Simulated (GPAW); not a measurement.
```
Cs Ca H
1.0
     4.62119    0.00000    0.00000
     0.00000    4.62119    0.00000
     0.00000    0.00000    4.62119
Cs Ca H
1 1 3
Direct
  0.00000 0.00000 0.00000
  0.50000 0.50000 0.50000
  0.50000 0.50000 0.00000
  0.00000 0.50000 0.50000
  0.50000 0.00000 0.50000
```

Space group Pm-3m; a cell that goes back to a database of computed crystals (as listed there, or changed since), not necessarily the ambient phase; computed pressure about −2 GPa in this cell.

The calculation used GPAW 26.7.0, Kohn-Sham DFT of a periodic cell, LDA, PAW data sets made by gpaw-setup for the functional.

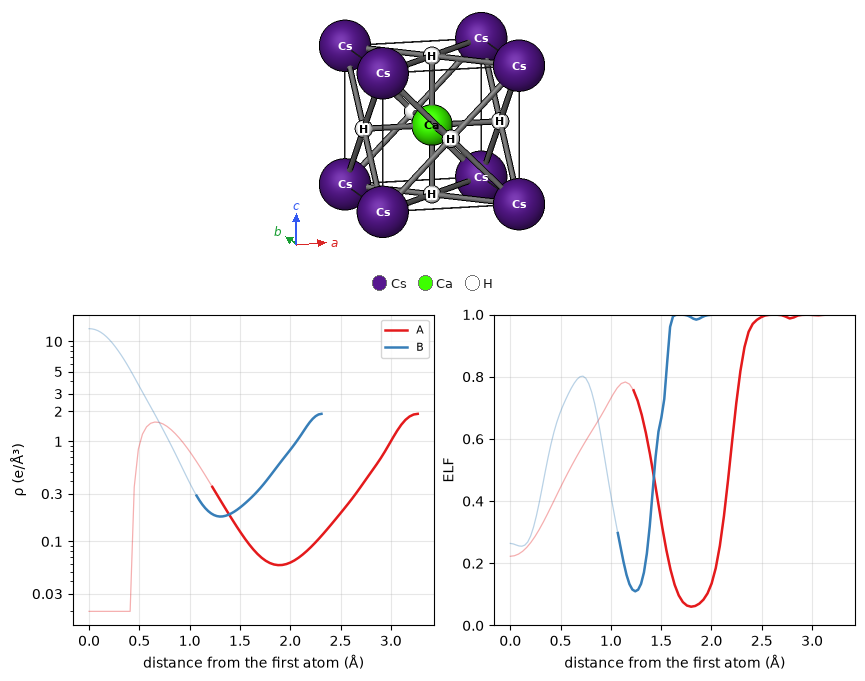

CsCaH$_{3}$. Valence pseudo-density and electron localisation function along straight lines between neighbouring atoms. Thin, pale parts lie inside the atomic spheres. The structure is drawn too.

In a PAW calculation such maps are meaningful between the atoms, not at the nuclei.

Which curve belongs to which contact (Ca–H and Cs–H)? The first atom named is at distance zero.

Answer. Curve A: Cs–H (3.27 Å): the density is about 0.08 e/Å³ at the midpoint; the ELF climbs to about 1 towards the hydrogen. Curve B: Ca–H (2.31 Å): the density is about 0.22 e/Å³ at the midpoint; the ELF climbs to about 1 towards the hydrogen: an ionic contact to a hydride ion.

Timing: the GPAW run behind this (5 atoms in its input) took 13 s (wall time) on one thread of Arm Neoverse V1. The host was shared, so the time is rough.
